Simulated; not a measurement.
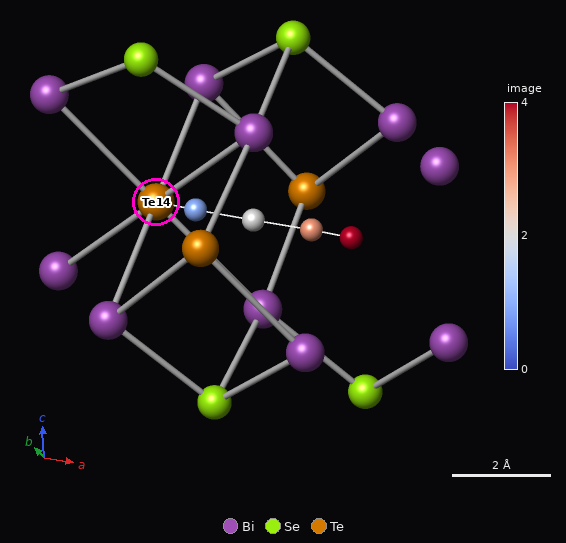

A search for the minimum-energy path of a defect cell of composition Bi8Te3Se8 with a Te vacancy (19 atoms in the cell) by the nudged elastic band. Images are numbered from 0 (start) to 4 (end). The start is drawn whole; smaller spheres mark the moving atoms (Te) in the later images, joined by lines and coloured by the number of the image. A ball-and-stick model of the atoms within 5.1 Å of the middle of the path, seen slightly off an axis. The moving atom is ringed, with any periodic copies. Bonds to atoms that aren't drawn are left out.

Level of theory: DFT, PAW plane waves, PBE. Run with plane-wave cutoff 420 eV; k-point mesh 2 × 2 × 2; Fermi-Dirac smearing 0.05 eV; 3 movable images; climbing image; force threshold 0.1 eV/Å; iteration limit 40.

Question: Describe the path and its energy.

Answer: It is a vacancy jump: a nearby atom moves into the empty site and leaves its own site empty. A Te atom travels furthest, 4.21 Å from end to end, along +a, on a straight line. At the highest image its nearest neighbour (Bi) is 3.07 Å away, against 3.20 Å at the start, and the surrounding atoms stand up to 0.73 Å off the mean of their end positions. The barrier is about 1.27 eV in both directions, with image 2 at the top; the ends have the same energy. The band converged in 9 iterations. The largest component of the band force went from 8.3 to 0.039 eV/Å. The climbing image converged on the top of the path. Its curvatures weren't checked. The force threshold of 0.1 eV/Å is loose, so the barrier is approximate.

Limits of the set-up: the periodic images lie only 8.4 Å apart, so the values are limited by the cell's size.

The run behind this (19 atoms in its input) needed 3.7 min (wall time) on 4 threads of AMD EPYC 9R45 (Zen 5), with a peak memory of 4.1 GiB. Launch command: `dft run input.yaml --threads 4 --pin off --max-ram 8192MiB --backend cpu --events-out ev --progress --plain --runs-dir out`. The host was shared, so the time is rough. The program was a development build.
